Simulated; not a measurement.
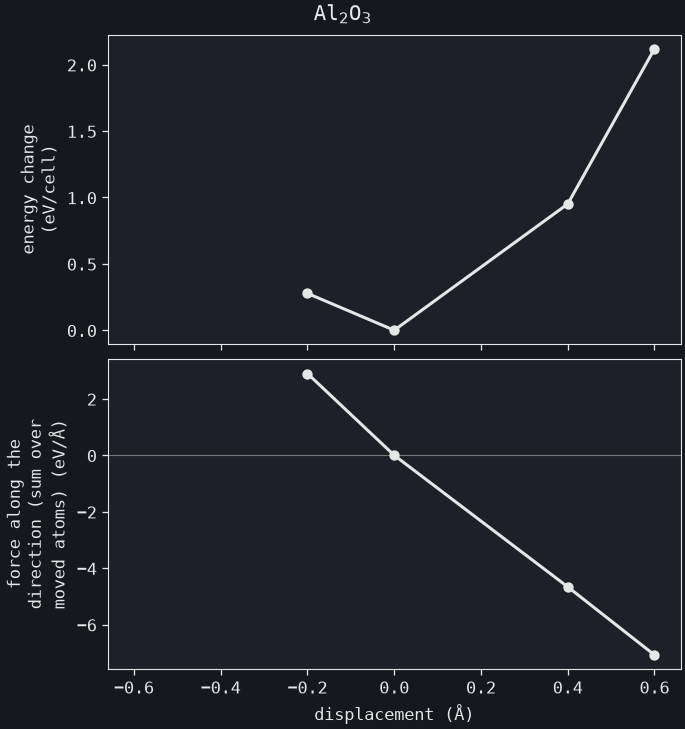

The plot gives the computed energy change and force along the direction (sum over moved atoms) against displacement for Al₂O₃, space group R3m (No. 160).

Starting cell:
```yaml
crystal:
  lattice:
    - [1.49411, 0.86262, 5.71797]
    - [-1.49411, 0.86262, 5.71797]
    - [0.00000, -1.72524, 5.71797]
  atoms:
    - { symbol: Al, position: [0.80702, 0.80702, 0.80702] }
    - { symbol: Al, position: [0.30666, 0.30666, 0.30666] }
    - { symbol: O, position: [0.97186, 0.97186, 0.97186] }
    - { symbol: O, position: [0.41789, 0.41789, 0.41789] }
    - { symbol: O, position: [0.19357, 0.19357, 0.19357] }
```

Calculation: one atom of a crystal moved along a line, all else fixed, by plane-wave density functional theory with PAW datasets, free energies less that of the undisturbed cell; scalar-relativistic. Level: LDA, no spin polarisation.

wave cutoff 420 eV; k mesh 12×12×12; occupations Gaussian; smearing width 0.05 eV; k shift (0, 0, 0) (mesh steps); start relaxed; moved atom 5; direction (0.5774, 0.5774, 0.5774) (Cartesian unit vector).

The points at displacement −0.6 Å and −0.4 Å are left out of the plot. What values does the calculation give there?

```
displacement (Å)  energy change (eV/cell)  force along the direction (sum over moved atoms) (eV/Å)
            -0.6                     3.08                                                     12.1
            -0.4                     1.22                                                      6.8
```

Timing: 6 of the runs behind this (LDA single point; inputs of 5 atoms) took 21 s to 2.8 min of wall time each (median 1.8 min), on 1 to 2 threads of Intel Xeon at 2.5 GHz (Skylake/Cascade Lake). Launch command of the longest: `dft run input.yaml --threads 1 --pin off --max-ram 2560MiB --backend cpu --events-out ev --progress --plain --runs-dir out`. The hosts were shared, so the times are rough. The program was a development build.
